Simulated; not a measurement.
# Cu (Cmcm) in the unnamed code: a series of runs

One crystal, Cu, is run at these levels: PBEsol; tasks: single point, equation of state.

Program: the unnamed code. These are calculated values, not measurements. Logs are shortened: lines on timing, memory, paths and dates and some standing lists are left out, and cuts for length are marked.

**1. The crystal as given**

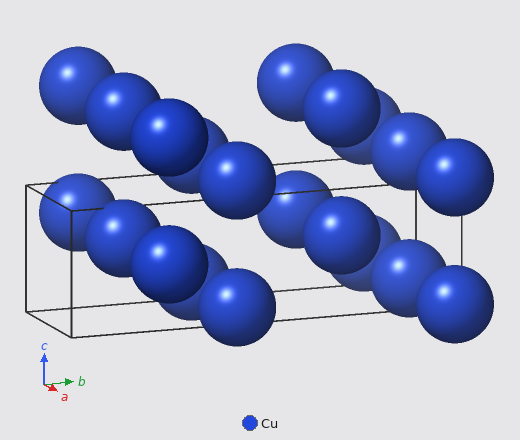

The structure, seen slightly off an axis (copper blue).

This isn't the form of Cu at room conditions, which is fcc.

**2. Single point, PBEsol, 11.27 Å³/atom (volume scaled by 0.94)**

Input file input.yaml:

```yaml
crystal:
  lattice:
    - [1.1935901047, -3.895204662, 0.0]
    - [1.1935901047, 3.895204662, 0.0]
    - [0.0, 0.0, 2.424961027]
  atoms:
    - { symbol: Cu, position: [0.86613335, 0.13386665, 0.75] }
    - { symbol: Cu, position: [0.13386665, 0.86613335, 0.25] }
hamiltonian:
  xc: pbesol
  pseudopotentials: { kind: paw, source: jth, xc_functional: pbe }
kpoints:
  mp_grid: { grid: [11, 11, 11] }
scf:
  occupations: { method: fermi_dirac, width: 0.05 }
output:
  forces: true
  stress: true
  eigenvalues: true
```

Potentials or basis: JTH PAW.

The run is started by

```console
$ dft run input.yaml --threads 2 --pin off --max-ram 5632MiB --backend cpu --events-out ev --progress --plain --runs-dir out
```

Standard output:

```text
Warning: the checks of this Cu dataset prove no rule for summing its radial tables, as where they were carried onto another mesh than they were made on, and Gregory's rule is taken, under which a leading mesh point left out moves its sums only by what lay on the interval it spanned. That does not make them correct, and they differ from Quantum ESPRESSO's on this file; a re-export a fraction of a mesh step off can move them. hamiltonian.pseudopotentials.radial_quadrature: simpson_from_first_knot sums it by `pw.x`'s rule; on a PAW file no value gives `pw.x`'s numbers. What more to know: hamiltonian.pseudopotentials.radial_quadrature, in the input reference
Warning: RAYON_NUM_THREADS=2 ignored (pool sized by the plan → 2); use --threads N
Engine: dft, x86_64-unknown-linux-gnu
Pseudopotentials: kind: paw
Pseudopotential: Cu, paw, valence charge 19, recommended cutoff 1350 eV (normal), Cu.paw
Functional definition: PBEsol
  exchange = pbesol_x
  correlation = pbesol_c
Crystal: 2 atoms, lattice volume = 22.549 Å³
Basis set: ecut = 1350 eV, 2531 PW (Γ), exchange–correlation on 100×100×60 points (8 copies of the dense FFT grid, shifted against one another)
Bands: 23, of which v1, the nominal top of the filled ones, is band 19 counted from 1 (18 counted from 0)
Symmetry: 8 space group operations
Space group: Cmcm (ITA 63), of the structure as read, at distance tolerance 2.8e-5 Å
k-points: 216 of 1331
Non-local potential: Cu, projectors of the file, l = 0: 2, l = 1: 2, l = 2: 2
PAW form: soft (Blöchl's): semilocal exchange-correlation on the pseudo side does not see the compensation charge
PAW frozen core: Cu, regenerated for the run's functional, and the local potential with it (the file was generated under x = pbe(κ = 0.804, μ = 0.2195149727645171), c = pbe(β = 0.06672455060314922))
PAW one-centre angular grid: Cu, 590 points (default); XC on 64 Gauss nodes
Initial density: superposition of atomic densities (chi_scale 0.1, normalization cell)
Initial wavefunctions: pseudopotential atomic-orbital guess
Functional: x = pbesol(κ = 0.804, μ = 0.12345679012345678), c = pbesol(β = 0.046)
SCF iter   1: F=—  HF=-13177.829465 eV  |F-HF|=—  |Δ(HF+E_count)|=         —  Δρ=2.00e-1  dr2=6.98e0  ethr=3.10e-3  ⟨swp⟩=6.2  Hψ=23342  notcnv=0
preconditioner: auto → none  [metal: Δε(μ)=0.040 eV  Ē_g=10.038 eV  σ=0.050 eV  W_gap=0.20  n_scr=8 (ndim 8)  ℏωp=36.7 eV  f_vac=0.000  D(μ)=0.90/eV (n_scr^D=4)  sad-step TF]
SCF iter   2: F=—  HF=-13176.259739 eV  |F-HF|=—  |Δ(HF+E_count)|=    1.57e0  Δρ=9.21e-2  dr2=1.62e0  ethr=3.10e-3  ⟨swp⟩=2.2  Hψ=9912  notcnv=0  defer=10
SCF iter   3: F=—  HF=-13175.850117 eV  |F-HF|=—  |Δ(HF+E_count)|=   4.10e-1  Δρ=1.65e-2  dr2=5.55e-2  ethr=3.10e-3  ⟨swp⟩=2.0  Hψ=7669  notcnv=0  defer=10
SCF iter   4: F=—  HF=-13175.834986 eV  |F-HF|=—  |Δ(HF+E_count)|=   1.51e-2  Δρ=1.97e-3  dr2=2.81e-3  ethr=1.46e-4  ⟨swp⟩=2.0  Hψ=7597  notcnv=0  defer=16
SCF iter   5: F=—  HF=-13175.834042 eV  |F-HF|=—  |Δ(HF+E_count)|=   9.44e-4  Δρ=3.22e-4  dr2=5.35e-6  ethr=7.40e-6  ⟨swp⟩=2.0  Hψ=8028  notcnv=0  defer=16
SCF iter   6: F=—  HF=-13175.834049 eV  |F-HF|=—  |Δ(HF+E_count)|=   6.89e-6  Δρ=6.68e-5  dr2=2.09e-7  ethr=1.41e-8  ⟨swp⟩=2.1  Hψ=7968  notcnv=0  defer=16
SCF iter   7: F=-13175.834049 eV  HF=-13175.834049 eV  |F-HF|=1.08e-9  |Δ(HF+E_count)|=   2.76e-7  Δρ=3.13e-6  dr2=1.08e-9  ethr=2.63e-10  ⟨swp⟩=5.2  Hψ=21637  notcnv=0
SCF 1 converged in 7 iterations: F = -13175.834049 eV  dr2 = 1.08e-9
SCF converged after 7 iterations
Free energy (F): -13175.834049 eV
Harris-Foulkes:  -13175.834049 eV  (|F-HF|=1.08e-9)
Internal energy: -13175.830328 eV  (E = F + TS)
E sigma→0 (E₀):  -13175.832189 eV
Entropy (-TS):   -0.003721 eV (-1.860 meV/atom)
Fermi energy:    20.774149 eV
--- Per-component energies (eV) ---
  E_band       = -570.443429
  E_kinetic    = 599.802997
  E_local      = -5064.172216  (includes V_loc(G=0)·N_el)
  E_nonlocal   = -2308.227053
  E_hartree    = 2231.758958
  E_xc         = -149.680845
  E_vxc        = -194.002849  (∫ρ·V_xc dr)
  E_paw        = -1845.040062  (= ΣΔE_a)
  E_vpaw       = 1932.640624  (= ΣTr[D̂ρ^β])
  E_aug_tail   = 0.000101  (compensation charges beyond the density's cutoff)
  E_ewald      = -6640.684234
  E_core_change = 0.412025  (= ΣΔE_core)
  E_smearing   = -0.003721  (= −TS)
  E_closure    = -0.000000  (closes the sum)
  Σ components = -13175.834049   (vs F -13175.834049, Δ=0.00e0)
--- Forces (eV/Å), atoms counted from 1 ---
  atom   1  Cu     0.00000000    -0.08121998     0.00000000
  atom   2  Cu    -0.00000000     0.08121998    -0.00000000
  max |Σ_I F_I| component: 0.00e0 eV/Å
--- Stress (GPa, compression-positive) ---
        8.637832      -0.000000      -0.000000
       -0.000000       8.533363       0.000000
       -0.000000       0.000000       9.804392
  P = ⅓ Tr σ = 8.9919 GPa (89.919 kbar)
--- Band table (eV; the first three rows and the last of 216) ---
  k-point 0: bands = ["-91.6744", "-91.6494", "-49.2776", "-49.1626", "-49.1203", "-49.1156", "-49.1068", "-49.0898", "10.9900", "15.4482", "16.2819", "16.8115", "17.5906", "17.8810", "18.3551", "18.6967", "18.9189", "19.0733", "19.3433", "20.4921", "25.9351", "36.0440", "39.8978"]
  k-point 1: bands = ["-91.6731", "-91.6491", "-49.2736", "-49.1700", "-49.1249", "-49.1226", "-49.1058", "-49.0894", "11.2133", "15.5817", "16.3106", "16.8391", "17.5351", "17.9272", "18.3342", "18.6059", "18.7856", "18.9607", "19.0502", "21.2998", "26.0030", "33.8124", "40.1772"]
  k-point 2: bands = ["-91.6695", "-91.6484", "-49.2623", "-49.1895", "-49.1499", "-49.1298", "-49.1030", "-49.0887", "11.8680", "15.9313", "16.3852", "16.8741", "17.3974", "17.9041", "18.2628", "18.3299", "18.4201", "19.0080", "19.0162", "22.7030", "26.2229", "30.3681", "39.5645"]
  k-point 215: bands = ["-91.6524", "-91.6517", "-49.2778", "-49.2761", "-49.1552", "-49.1526", "-49.0927", "-49.0878", "15.3124", "15.4194", "16.8582", "17.0137", "18.2010", "18.2207", "18.6727", "18.7686", "18.8285", "19.1487", "19.2516", "19.9664", "24.8913", "25.3408", "38.4623"]
```

It took 27 s on 2 threads of AMD EPYC (Zen 3), shared host; peak memory 0.71 GiB.

What came out:

| Item | Value |
| --- | --- |
| Free energy | -13175.8340 eV |
| Pressure | 9.0 GPa |
| Largest force | 0.081 eV/Å |
| Band gap on the k mesh | none (metal or under the smearing width) |

**3. Single point, PBEsol, 11.51 Å³/atom (volume scaled by 0.96)**

input.yaml, as its differences from that of step 2:

```diff
@@ -2,5 +2,5 @@
   lattice:
-    - [1.1935901047, -3.895204662, 0.0]
-    - [1.1935901047, 3.895204662, 0.0]
-    - [0.0, 0.0, 2.424961027]
+    - [1.2019959458, -3.9226365845, 0.0]
+    - [1.2019959458, 3.9226365845, 0.0]
+    - [0.0, 0.0, 2.44203878]
   atoms:
```

Potentials or basis: JTH PAW.

The run is started by

```console
$ dft run input.yaml --threads 2 --pin off --max-ram 5632MiB --backend cpu --events-out ev --progress --plain --runs-dir out
```

Run time: 25 s. Hardware: 2 threads of AMD EPYC (Zen 3), shared host; peak memory 0.72 GiB.

Results (log left out):

- Free energy: -13175.8549 eV
- Pressure: 5.0 GPa
- Largest force: 0.050 eV/Å
- Band gap on the k mesh: none (metal or under the smearing width)

**4. Single point, PBEsol, 11.75 Å³/atom (volume scaled by 0.98)**

input.yaml, as its differences from that of step 3:

```diff
@@ -2,5 +2,5 @@
   lattice:
-    - [1.2019959458, -3.9226365845, 0.0]
-    - [1.2019959458, 3.9226365845, 0.0]
-    - [0.0, 0.0, 2.44203878]
+    - [1.2102858349, -3.9496901055, 0.0]
+    - [1.2102858349, 3.9496901055, 0.0]
+    - [0.0, 0.0, 2.458880959]
   atoms:
```

The run is started by

```console
$ dft run input.yaml --threads 2 --pin off --max-ram 5632MiB --backend cpu --events-out ev --progress --plain --runs-dir out
```

It took 26 s on 2 threads of AMD EPYC (Zen 3), shared host; peak memory 0.72 GiB.

It converged, with:

```
Free energy            : -13175.8647 eV
Pressure               : 1.5 GPa
Largest force          : 0.021 eV/Å
Band gap on the k mesh : none (metal or under the smearing width)
```

**5. Single point, PBEsol, 11.99 Å³/atom**

input.yaml, as its differences from that of step 4:

```diff
@@ -2,5 +2,5 @@
   lattice:
-    - [1.2102858349, -3.9496901055, 0.0]
-    - [1.2102858349, 3.9496901055, 0.0]
-    - [0.0, 0.0, 2.458880959]
+    - [1.21846369, -3.9763780104, 0.0]
+    - [1.21846369, 3.9763780104, 0.0]
+    - [0.0, 0.0, 2.4754955235]
   atoms:
```

The run is started by

```console
$ dft run input.yaml --threads 2 --pin off --max-ram 5632MiB --backend cpu --events-out ev --progress --plain --runs-dir out
```

Run time: 25 s. Hardware: 2 threads of AMD EPYC (Zen 3), shared host; peak memory 0.74 GiB.

It converged, with:

- Free energy: -13175.8645 eV
- Pressure: -1.6 GPa
- Largest force: 0.006 eV/Å
- Band gap on the k mesh: none (metal or under the smearing width)

**6. Single point, PBEsol, 12.23 Å³/atom (volume scaled by 1.02)**

input.yaml, as its differences from that of step 5:

```diff
@@ -2,5 +2,5 @@
   lattice:
-    - [1.21846369, -3.9763780104, 0.0]
-    - [1.21846369, 3.9763780104, 0.0]
-    - [0.0, 0.0, 2.4754955235]
+    - [1.2265332211, -4.0027124071, 0.0]
+    - [1.2265332211, 4.0027124071, 0.0]
+    - [0.0, 0.0, 2.4918900114]
   atoms:
```

Potentials or basis: JTH PAW.

The run is started by

```console
$ dft run input.yaml --threads 2 --pin off --max-ram 5632MiB --backend cpu --events-out ev --progress --plain --runs-dir out
```

It took 25 s on 2 threads of AMD EPYC (Zen 3), shared host; peak memory 0.75 GiB.

Results (log left out):

```
Free energy            : -13175.8556 eV
Pressure               : -4.3 GPa
Largest force          : 0.030 eV/Å
Band gap on the k mesh : none (metal or under the smearing width)
```

**7. Single point, PBEsol, 12.47 Å³/atom (volume scaled by 1.04)**

input.yaml, as its differences from that of step 6:

```diff
@@ -2,5 +2,5 @@
   lattice:
-    - [1.2265332211, -4.0027124071, 0.0]
-    - [1.2265332211, 4.0027124071, 0.0]
-    - [0.0, 0.0, 2.4918900114]
+    - [1.2344979457, -4.0287047744, 0.0]
+    - [1.2344979457, 4.0287047744, 0.0]
+    - [0.0, 0.0, 2.5080715687]
   atoms:
@@ -19 +19,5 @@
   eigenvalues: true
+  write_density: true
+  write_potential: true
+  elf: true
+  volumetric_format: npy
```

The run is started by

```console
$ dft run input.yaml --threads 2 --pin off --max-ram 5632MiB --backend cpu --events-out ev --progress --plain --runs-dir out
```

Wall time 36 s (2 threads of AMD EPYC (Zen 3), shared host); peak memory 0.75 GiB.

It converged, with:

```
Free energy            : -13175.8390 eV
Pressure               : -6.7 GPa
Largest force          : 0.052 eV/Å
Band gap on the k mesh : none (metal or under the smearing width)
```

**8. Single point, PBEsol, 12.71 Å³/atom (volume scaled by 1.06)**

input.yaml, as its differences from that of step 7:

```diff
@@ -2,5 +2,5 @@
   lattice:
-    - [1.2344979457, -4.0287047744, 0.0]
-    - [1.2344979457, 4.0287047744, 0.0]
-    - [0.0, 0.0, 2.5080715687]
+    - [1.242361202, -4.0543660062, 0.0]
+    - [1.242361202, 4.0543660062, 0.0]
+    - [0.0, 0.0, 2.5240469776]
   atoms:
@@ -19,5 +19 @@
   eigenvalues: true
-  write_density: true
-  write_potential: true
-  elf: true
-  volumetric_format: npy
```

The run is started by

```console
$ dft run input.yaml --threads 2 --pin off --max-ram 5632MiB --backend cpu --events-out ev --progress --plain --runs-dir out
```

Run time: 27 s. Hardware: 2 threads of AMD EPYC (Zen 3), shared host; peak memory 0.77 GiB.

Results (log left out):

```yaml
Free_energy: -13175.8155 eV
Pressure: -8.9 GPa
Largest_force: 0.072 eV/Å
Band_gap_on_the_k_mesh: none (metal or under the smearing width)
```

**9. Equation of state, PBEsol**

Potentials or basis: JTH PAW.

No new run: the results of the series are fitted here.

What came out:

| Item | Value |
| --- | --- |
| Equilibrium volume | 11.87 Å³/atom |
| Bulk modulus at fixed shape and positions | 154 GPa |
| Pressure derivative of the bulk modulus | 5.0 |

Energy against volume, from the lowest point:
```tsv
volume (Å³/atom)	energy (meV/atom)
11.274	15.31
11.514	4.86
11.754	0.00
11.994	0.08
12.234	4.53
12.474	12.85
12.714	24.59
```

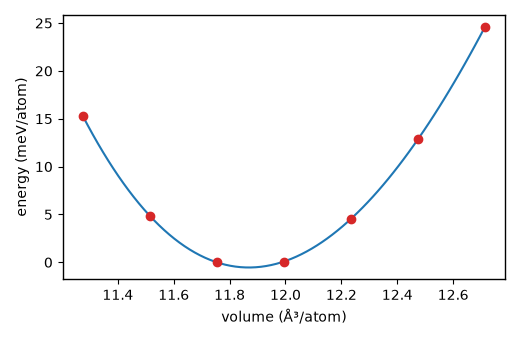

The points and the Birch-Murnaghan fit.

Caveat: the cell was scaled at fixed shape and fractional positions, which overstates the stiffness of a crystal with free parameters, most of all of layers and chains.
